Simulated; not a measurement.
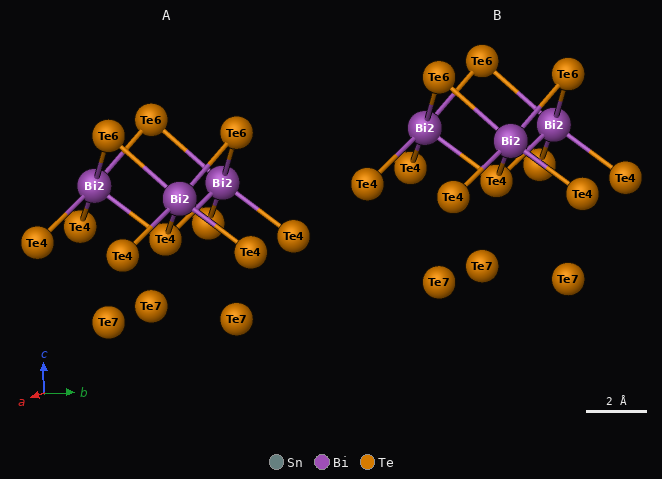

Two geometries of a crystal of SnBi2Te4 (built on the database structure type), drawn at one scale. One is the start of a relaxation, the other its converged end. The picture is a ball-and-stick view of the atoms within 5.0 Å of the atom that moves most (axes of the conventional cell (3 times the calculation's cell)), seen slightly off an axis. Lengths and directions refer to the drawn axes.

Level of theory: DFT, PBE-D3(BJ), plane waves, PAW. (plane-wave cutoff 420 eV; k-point mesh 6 × 6 × 6; occupations fermi dirac; smearing width 0.02 eV; no spin polarisation; cell and atoms relaxed; force threshold 0.005 eV/Å)

### Which geometry has the lower energy?

Structure A is the relaxed one. The energy falls by 13.8 meV per atom in 5 accepted moves (6 points after the start). Largest force component: 0.1 eV/Å at the start, 0.00034 eV/Å at the end. The pressure goes from −1.25 to 0.00 GPa. The SCF was repeated once at an unchanged geometry on a basis and grid sized afresh for the cell, which shifted the energy by 0.3 meV per atom at most. The largest moves relative to the cell, 0.24 Å, are those of Te4 and Te7. Te4 goes along −c. By element the largest moves are Te 0.24 Å, Bi 0.14 Å. Sn stays in place. The volume changes by −6.2 %, with a = b 4.439 → 4.404 Å (−0.8 %), c 43.366 → 41.350 Å (−4.6 %). Near-neighbour distances that change, for instance: Bi2–Te6 3.287 → 3.254 Å, Bi2–Te4 3.072 → 3.067 Å. The space group stays R-3m (No. 166). The run took 100 s on 4 threads of AMD EPYC (Zen 3), with other jobs on the host, peak memory 0.96 GiB.
